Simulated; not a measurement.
## Electronic structure of SnO2 in real space

Input file:

```
crystal:
  lattice:
    - [4.7201335122, 0.0, 0.0]
    - [0.0, 4.7206343096, 0.0]
    - [0.0, 0.0, 3.337740707]
  atoms:
    - { symbol: Sn, position: [0.5, 0.5, 0.5036858593] }
    - { symbol: Sn, position: [0.0, 0.0, -0.0036858593] }
    - { symbol: O, position: [0.305992035, 0.3061675039, -0.023519652] }
    - { symbol: O, position: [0.805992035, 0.1938324961, 0.523519652] }
    - { symbol: O, position: [0.194007965, 0.8061675039, 0.523519652] }
    - { symbol: O, position: [0.694007965, 0.6938324961, -0.023519652] }
basis:
  ecutwfc: 520.0
kpoints:
  mp_grid: { grid: [6, 6, 8] }
hamiltonian:
  xc: lda
  pseudopotentials: { kind: paw, paw: { folder: soft_1 } }
scf:
  occupations: { method: gaussian, width: 0.05 }
output:
  forces: true
  stress: true
  eigenvalues: true
  write_density: true
  write_potential: true
  elf: true
  volumetric_format: npy
```

Launched as:

```sh
dft run input.yaml --threads 2 --pin off --max-ram 4096MiB --backend cpu --events-out ev --progress --plain --runs-dir out
```

Below, planes, directions and counts refer to the conventional cell (a = 4.72 Å, b = 4.72 Å, c = 3.34 Å, α = 90.00°, β = 90.00°, γ = 90.00°).

Space group P-42₁m (the run itself found P21212); a point of a scan over the structure, not its minimum; a structure from a database of computed crystals, not necessarily the ambient phase; changed on purpose from its base cell (mode 14 frozen in at -0.075 Å, normal strain along z +0.0467); not relaxed (largest force 1.2 eV/Å); computed pressure about −9 GPa in this cell; PAW files of the earlier set (soft_1).

All numbers below come from DFT LDA, scalar-relativistic, plane waves, PAW.

In a PAW calculation such maps are meaningful between the atoms, not at the nuclei.

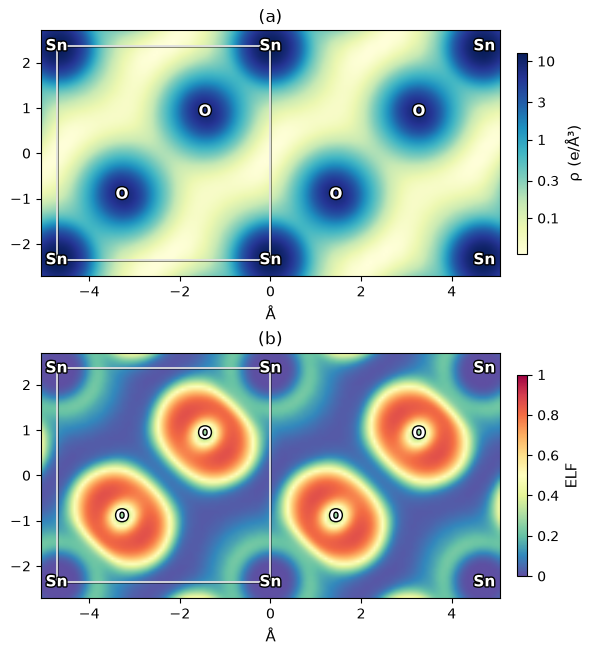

Figure 1. (a) valence electron density; (b) electron localisation function on the (001) plane of the conventional cell.

Describe what can be read from this map.

The plane passes through Sn and O nuclei. Sn–O (2.04 Å): ρ at the midpoint is about 0.66 e/Å³; the ELF peaks at about 0.80 in the valence shell of O, 0.6 Å from its nucleus, and is about 0.30 at the midpoint (no localised pair shows between them). Between the atoms the lowest density in this plane is 0.03 e/Å³. The ELF also peaks beside O, away from the bonds: lone-pair regions.

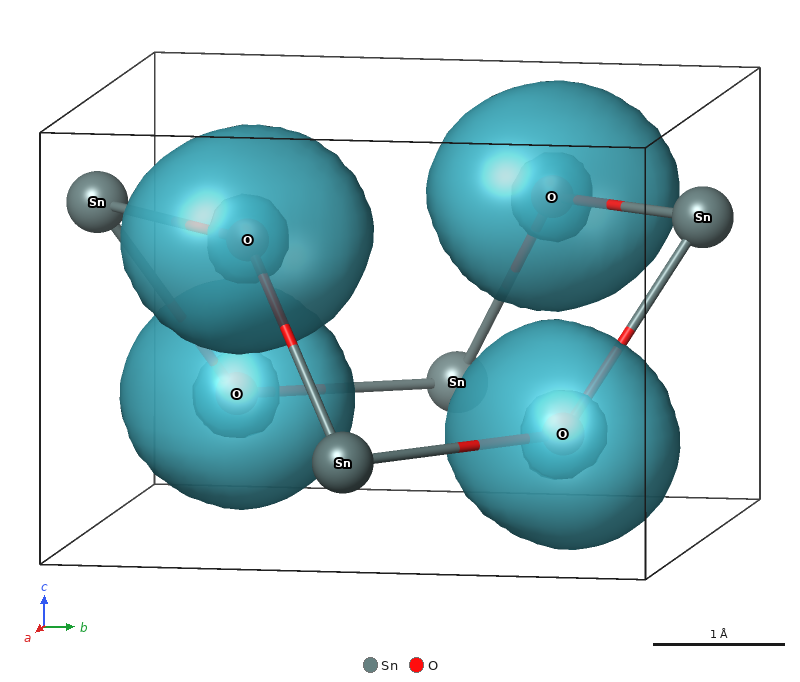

Figure 2. Isosurface of the ELF at 0.65 (cyan), seen slightly off an axis. Only the valence region is drawn (cores and ρ < 0.01 e/Å³ removed). Sticks mark near contacts.

What do the ELF domains correspond to?

At this value the surface marks out four regions wrapped around O (the valence shell of each), counted in one cell of 6 atoms. Regions shared between cells count once. Along the contacts the grid gives the following. Sn–O (2.18 Å): the ELF peaks at about 0.80 in the valence shell of O, 0.6 Å from its nucleus, and is about 0.25 at the midpoint: no shared electron pair shows on this line.

Does the calculation make it a metal, or give it a gap?

It is gapped, with a Kohn–Sham gap of 0.49 eV on the k-point mesh, an upper bound to the gap of this method.

Time and hardware: the LDA single point behind this (6 atoms in its input) took 15 s (wall time) on 2 threads of Intel Xeon Platinum 8375C (Ice Lake), with a peak memory of 0.5 GiB. The host was shared, and the program was a development build.
